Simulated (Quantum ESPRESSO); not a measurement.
# Run report: ZrSe2, fields calculation (part 1 of 2)

The run: fields calculation of ZrSe2 (P-3m1, 3 atoms in the cell). Method and program: Kohn-Sham DFT of a periodic cell, PBEint, PseudoDojo 0.4.1 SR PBE standard, spin-polarised (Quantum ESPRESSO 7.5).

The structure derives from an entry of the Crystallography Open Database.

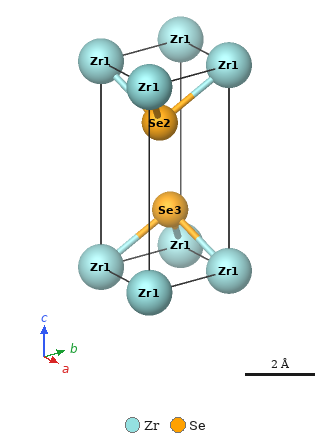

Figure 1. The structure as given in the input (ball-and-stick view of the cell of the calculation, seen slightly off an axis; atoms are numbered from 1 in the order of the input). An atom can appear more than once, as a periodic image.

Input file:
```
&CONTROL
  calculation = 'scf'
  prefix = 'pwscf'
  outdir = './tmp'
  pseudo_dir = './pseudo'
  tprnfor = .true.
  tstress = .true.
  disk_io = 'low'
/
&SYSTEM
  ibrav = 0
  nat = 3
  ntyp = 2
  ecutwfc = 86
  nbnd = 34
  input_dft = 'XC-000I-000I-060L-062L-000I-000I'
  occupations = 'fixed'
  nspin = 2
  starting_magnetization(1) = 0.0417
  starting_magnetization(2) = 0
  tot_magnetization = 2
/
&ELECTRONS
  conv_thr = 6d-10
  electron_maxstep = 120
  mixing_beta = 0.3
/
ATOMIC_SPECIES
Zr    91.2240 Zr.upf
Se    78.9710 Se.upf
CELL_PARAMETERS angstrom
   3.7980000000    0.0000000000    0.0000000000
  -1.8990000000    3.2891644836    0.0000000000
   0.0000000000    0.0000000000    6.1920000000
ATOMIC_POSITIONS crystal
Zr     0.0000000000    0.0000000000    0.0000000000
Se     0.6666666667    0.3333333333    0.7500000000
Se     0.3333333333    0.6666666667    0.2500000000
K_POINTS automatic
4 4 3 0 0 0
```

File pp_density.in:
```
&INPUTPP
  prefix = 'pwscf'
  outdir = './tmp'
  filplot = 'density.dat'
  plot_num = 0
/
&PLOT
  nfile = 1
  filepp(1) = 'density.dat'
  iflag = 3
  output_format = 6
  fileout = 'density.cube'
/
```

File pp_potential.in:
```
&INPUTPP
  prefix = 'pwscf'
  outdir = './tmp'
  filplot = 'potential.dat'
  plot_num = 11
/
&PLOT
  nfile = 1
  filepp(1) = 'potential.dat'
  iflag = 3
  output_format = 6
  fileout = 'potential.cube'
/
```

File pp_spin.in:
```
&INPUTPP
  prefix = 'pwscf'
  outdir = './tmp'
  filplot = 'spin.dat'
  plot_num = 6
/
&PLOT
  nfile = 1
  filepp(1) = 'spin.dat'
  iflag = 3
  output_format = 6
  fileout = 'spin.cube'
/
```

File pp_elf.in:
```
&INPUTPP
  prefix = 'pwscf'
  outdir = './tmp'
  filplot = 'elf.dat'
  plot_num = 8
/
&PLOT
  nfile = 1
  filepp(1) = 'elf.dat'
  iflag = 3
  output_format = 6
  fileout = 'elf.cube'
/
```

Launch command:
```bash
OMP_NUM_THREADS=1 pw.x -in pw.in > pw.out
OMP_NUM_THREADS=1 pp.x -in pp_density.in > pp_density.out
OMP_NUM_THREADS=1 pp.x -in pp_potential.in > pp_potential.out
OMP_NUM_THREADS=1 pp.x -in pp_spin.in > pp_spin.out
OMP_NUM_THREADS=1 pp.x -in pp_elf.in > pp_elf.out
```

Output:
```
This program is part of the open-source Quantum ESPRESSO suite
     for quantum simulation of materials; please cite
         "P. Giannozzi et al., J. Phys.:Condens. Matter 21 395502 (2009);
         "P. Giannozzi et al., J. Phys.:Condens. Matter 29 465901 (2017);
         "P. Giannozzi et al., J. Chem. Phys. 152 154105 (2020);
          URL
     in publications or presentations arising from this work. More details at

     IMPORTANT: XC functional enforced from input :
     Exchange-correlation= XC-000I-000I-060L-062L-000I-000I
                           (   0   0  60  62   0   0   0)
     Any further DFT definition will be discarded
     Please, verify this is what you really want

     Message from routine setup:
     using ibrav=0 with symmetry is DISCOURAGED, use correct ibrav instead

     G-vector sticks info
     --------------------
     sticks:   dense  smooth     PW     G-vecs:    dense   smooth      PW
     Sum        1225    1225    349                56217    56217    8353

     Using Slab Decomposition

     bravais-lattice index     =            0
     lattice parameter (alat)  =       7.1772  a.u.
     unit-cell volume          =     521.9971 (a.u.)^3
     number of atoms/cell      =            3
     number of atomic types    =            2
     number of electrons       =        44.00 (up:  23.00, down:  21.00)
     number of Kohn-Sham states=           34
     kinetic-energy cutoff     =      86.0000  Ry
     charge density cutoff     =     344.0000  Ry
     scf convergence threshold =      6.0E-10
     mixing beta               =       0.3000
     number of iterations used =            8  plain     mixing
     Exchange-correlation= XC-000I-000I-060L-062L-000I-000I
                           (   0   0  60  62   0   0   0)

     celldm(1)=   7.177180  celldm(2)=   0.000000  celldm(3)=   0.000000
     celldm(4)=   0.000000  celldm(5)=   0.000000  celldm(6)=   0.000000

     crystal axes: (cart. coord. in units of alat)
               a(1) = (   1.000000   0.000000   0.000000 )
               a(2) = (  -0.500000   0.866025   0.000000 )
               a(3) = (   0.000000   0.000000   1.630332 )

     reciprocal axes: (cart. coord. in units 2 pi/alat)
               b(1) = (  1.000000  0.577350 -0.000000 )
               b(2) = (  0.000000  1.154701  0.000000 )
               b(3) = (  0.000000 -0.000000  0.613372 )

     PseudoPot. # 1 for Zr read from file:
     Zr.upf
     Pseudo is Norm-conserving + core correction, Zval = 12.0
     Generated using ONCVPSP code by D. R. Hamann
     Using radial grid of 1622 points,  6 beta functions with:
                l(1) =   0
                l(2) =   0
                l(3) =   1
                l(4) =   1
                l(5) =   2
                l(6) =   2

     PseudoPot. # 2 for Se read from file:
     Se.upf
     Pseudo is Norm-conserving + core correction, Zval = 16.0
     Generated using ONCVPSP code by D. R. Hamann
     Using radial grid of 1214 points,  6 beta functions with:
                l(1) =   0
                l(2) =   0
                l(3) =   1
                l(4) =   1
                l(5) =   2
                l(6) =   2

     atomic species   valence    mass     pseudopotential
     Zr               12.00    91.22400     Zr( 1.00)
     Se               16.00    78.97100     Se( 1.00)

     Starting magnetic structure
     atomic species   magnetization
     Zr              0.042
     Se              0.000

     12 Sym. Ops., with inversion, found

   Cartesian axes

     site n.     atom                  positions (alat units)
         1        Zr     tau(   1) = (   0.0000000   0.0000000   0.0000000  )
         2        Se     tau(   2) = (   0.5000000   0.2886751   1.2227488  )
         3        Se     tau(   3) = (  -0.0000000   0.5773503   0.4075829  )

     number of k points=     9
                       cart. coord. in units 2pi/alat
        k(    1) = (   0.0000000   0.0000000   0.0000000), wk =   0.0208333
        k(    2) = (   0.0000000   0.0000000   0.2044574), wk =   0.0416667
        k(    3) = (   0.0000000   0.2886751   0.0000000), wk =   0.1250000
        k(    4) = (   0.0000000   0.2886751   0.2044574), wk =   0.1250000
        k(    5) = (   0.0000000  -0.5773503   0.0000000), wk =   0.0625000
        k(    6) = (   0.0000000  -0.5773503   0.2044574), wk =   0.1250000
        k(    7) = (   0.2500000   0.4330127   0.0000000), wk =   0.1250000
        k(    8) = (   0.2500000   0.4330127   0.2044574), wk =   0.2500000
        k(    9) = (   0.0000000   0.2886751  -0.2044574), wk =   0.1250000

     Dense  grid:    56217 G-vectors     FFT dimensions: (  45,  45,  72)

     WARNING: libxc functional with ID   60 depends
      on external parameters: check the user_guide of
      QE if you need to modify them or to check their
      default values.

     WARNING: libxc functional with ID   62 depends
      on external parameters: check the user_guide of
      QE if you need to modify them or to check their
      default values.
     Generating pointlists ...
     new r_m :   0.2915 (alat units)  2.0923 (a.u.) for type    1
     new r_m :   0.2915 (alat units)  2.0923 (a.u.) for type    2

     Initial potential from superposition of free atoms

     starting charge      43.9975, renormalised to      44.0000
     Starting wfcs are   28 randomized atomic wfcs +    6 random wfcs

     Self-consistent Calculation

     iteration #  1     ecut=    86.00 Ry     beta= 0.30
     Davidson diagonalization with overlap
     ethr =  1.00E-02,  avg # of iterations =  6.4

     Threshold (ethr) on eigenvalues was too large:
     Diagonalizing with lowered threshold

     Davidson diagonalization with overlap
     ethr =  1.73E-04,  avg # of iterations =  4.5

     total energy              =    -585.17809683 Ry
     estimated scf accuracy    <       0.07837105 Ry

     total magnetization       =     2.00 Bohr mag/cell
     absolute magnetization    =     2.00 Bohr mag/cell

     iteration #  2     ecut=    86.00 Ry     beta= 0.30
     Davidson diagonalization with overlap
     ethr =  1.78E-04,  avg # of iterations =  2.6

     total energy              =    -585.18957710 Ry
     estimated scf accuracy    <       0.01576286 Ry

     total magnetization       =     2.00 Bohr mag/cell
     absolute magnetization    =     2.00 Bohr mag/cell

     iteration #  3     ecut=    86.00 Ry     beta= 0.30
     Davidson diagonalization with overlap
     ethr =  3.58E-05,  avg # of iterations =  2.4

     total energy              =    -585.19335514 Ry
     estimated scf accuracy    <       0.00491595 Ry

     total magnetization       =     2.00 Bohr mag/cell
     absolute magnetization    =     2.00 Bohr mag/cell

     iteration #  4     ecut=    86.00 Ry     beta= 0.30
     Davidson diagonalization with overlap
     ethr =  1.12E-05,  avg # of iterations =  3.6

     total energy              =    -585.19465006 Ry
     estimated scf accuracy    <       0.00066630 Ry

     total magnetization       =     2.00 Bohr mag/cell
     absolute magnetization    =     2.00 Bohr mag/cell

     iteration #  5     ecut=    86.00 Ry     beta= 0.30
     Davidson diagonalization with overlap
     ethr =  1.51E-06,  avg # of iterations =  5.4

     total energy              =    -585.19480732 Ry
     estimated scf accuracy    <       0.00004438 Ry

     total magnetization       =     2.00 Bohr mag/cell
     absolute magnetization    =     2.00 Bohr mag/cell

     iteration #  6     ecut=    86.00 Ry     beta= 0.30
     Davidson diagonalization with overlap
     ethr =  1.01E-07,  avg # of iterations =  2.2

     total energy              =    -585.19482877 Ry
     estimated scf accuracy    <       0.00000746 Ry

     total magnetization       =     2.00 Bohr mag/cell
     absolute magnetization    =     2.00 Bohr mag/cell

     iteration #  7     ecut=    86.00 Ry     beta= 0.30
     Davidson diagonalization with overlap
     ethr =  1.70E-08,  avg # of iterations =  2.2

     total energy              =    -585.19483252 Ry
     estimated scf accuracy    <       0.00000077 Ry

     total magnetization       =     2.00 Bohr mag/cell
     absolute magnetization    =     2.00 Bohr mag/cell

     iteration #  8     ecut=    86.00 Ry     beta= 0.30
     Davidson diagonalization with overlap
     ethr =  1.75E-09,  avg # of iterations =  2.4

     total energy              =    -585.19483319 Ry
     estimated scf accuracy    <       0.00000014 Ry

     total magnetization       =     2.00 Bohr mag/cell
     absolute magnetization    =     2.00 Bohr mag/cell

     iteration #  9     ecut=    86.00 Ry     beta= 0.30
     Davidson diagonalization with overlap
     ethr =  3.12E-10,  avg # of iterations =  2.6

     total energy              =    -585.19483332 Ry
     estimated scf accuracy    <       0.00000001 Ry

     total magnetization       =     2.00 Bohr mag/cell
     absolute magnetization    =     2.00 Bohr mag/cell

     iteration # 10     ecut=    86.00 Ry     beta= 0.30
     Davidson diagonalization with overlap
     ethr =  3.27E-11,  avg # of iterations =  2.8

     total energy              =    -585.19483333 Ry
     estimated scf accuracy    <          1.9E-09 Ry

     total magnetization       =     2.00 Bohr mag/cell
     absolute magnetization    =     2.00 Bohr mag/cell

     iteration # 11     ecut=    86.00 Ry     beta= 0.30
     Davidson diagonalization with overlap
     ethr =  4.38E-12,  avg # of iterations =  2.1

     Magnetic moment per site  (integrated on atomic sphere of radius R)
     atom   1 (R=0.292)  charge=  9.2481  magn=  0.5242
     atom   2 (R=0.292)  charge= 14.1919  magn=  0.3420
     atom   3 (R=0.292)  charge= 14.1919  magn=  0.3420

     End of self-consistent calculation

 ------ SPIN UP ------------

          k = 0.0000 0.0000 0.0000 (  7043 PWs)   bands (ev):

   -39.5041 -38.2996 -38.2996 -38.2993 -38.2993 -38.2951 -38.2948 -38.2814
   -38.2814 -38.2814 -38.2814 -17.6709 -17.6007 -17.6007  -4.5854  -3.3443
     4.0303   6.1936   6.1936   8.5814   8.6064   8.6064  10.2838  10.2838
    10.6619  13.4045  13.4045  13.4121  13.7729  17.7531  17.7531  20.0122
    20.3416  21.8335

          k = 0.0000 0.0000 0.2045 (  7042 PWs)   bands (ev):

   -39.5041 -38.2995 -38.2995 -38.2993 -38.2993 -38.2950 -38.2949 -38.2815
   -38.2815 -38.2813 -38.2813 -17.6712 -17.6007 -17.6007  -4.4051  -3.6064
     4.7494   6.2354   6.2354   7.1339   8.4779   8.4779  10.2575  10.2575
    10.9434  13.7174  13.7174  14.0988  14.7984  17.9201  17.9201  17.9332
    20.0238  20.7653

          k = 0.0000 0.2887 0.0000 (  7042 PWs)   bands (ev):

   -39.5002 -38.2997 -38.2996 -38.2991 -38.2968 -38.2949 -38.2947 -38.2814
   -38.2811 -38.2811 -38.2810 -17.7071 -17.6438 -17.6229  -4.0934  -3.3944
     4.7881   5.5979   6.0496   6.3993   7.6457   7.9911   9.9354  11.2949
    11.4250  13.3841  13.6295  15.4959  16.2127  17.3255  17.8273  19.2959
    19.3605  20.2430

          k = 0.0000 0.2887 0.2045 (  7049 PWs)   bands (ev):

   -39.5002 -38.2995 -38.2994 -38.2994 -38.2969 -38.2948 -38.2947 -38.2814
   -38.2812 -38.2810 -38.2810 -17.7070 -17.6440 -17.6229  -3.9863  -3.5202
     4.7787   5.4934   6.2797   6.3251   7.7674   8.0083   9.8673  11.3557
    11.9531  12.6940  13.3387  15.2523  15.5934  17.3515  18.4523  19.8222
    20.0502  20.0963

          k = 0.0000-0.5774 0.0000 (  7020 PWs)   bands (ev):

   -39.4963 -38.2998 -38.2995 -38.2990 -38.2947 -38.2946 -38.2944 -38.2813
   -38.2809 -38.2807 -38.2806 -17.8100 -17.6450 -17.6168  -3.6100  -3.3513
     4.1738   5.7894   6.1019   6.3936   6.4919   7.3292   9.5670  11.8814
    12.1732  14.0424  14.2790  14.6450  16.0803  17.3686  17.5589  18.5483
    18.9357  20.5368

          k = 0.0000-0.5774 0.2045 (  7002 PWs)   bands (ev):

   -39.4963 -38.2997 -38.2996 -38.2992 -38.2947 -38.2946 -38.2942 -38.2814
   -38.2808 -38.2807 -38.2806 -17.8100 -17.6450 -17.6170  -3.6858  -3.2607
     4.0995   5.2053   6.2316   6.2378   7.3922   7.5758   9.4668  11.8787
    12.1668  13.7528  13.8131  14.6726  15.1594  16.6745  18.5439  18.7522
    20.1044  21.7197

          k = 0.2500 0.4330 0.0000 (  7035 PWs)   bands (ev):

   -39.4963 -38.2997 -38.2994 -38.2992 -38.2947 -38.2946 -38.2944 -38.2812
   -38.2810 -38.2809 -38.2804 -17.7690 -17.6871 -17.6171  -3.5345  -3.4289
     4.8554   5.4022   5.7731   6.0998   6.4243   7.2379  10.6882  11.4434
    11.9919  12.9514  14.2318  15.6032  17.0231  17.9018  17.9737  18.1798
    19.2749  20.1168

          k = 0.2500 0.4330 0.2045 (  7013 PWs)   bands (ev):

   -39.4963 -38.2997 -38.2995 -38.2994 -38.2946 -38.2946 -38.2943 -38.2812
   -38.2810 -38.2809 -38.2804 -17.7689 -17.6871 -17.6172  -3.5425  -3.4195
     4.7811   5.0139   6.0491   6.3714   6.6003   7.1734  10.6853  11.0520
    12.0147  13.2365  14.2485  15.7767  16.4596  17.2435  17.6137  18.7614
    19.4706  20.0503

          k = 0.0000 0.2887-0.2045 (  7049 PWs)   bands (ev):
```

Timing: the Quantum ESPRESSO run behind this (3 atoms in its input) took 70 s on one thread of Intel Xeon at 2.6 GHz (Ice Lake). The host was shared with other jobs.
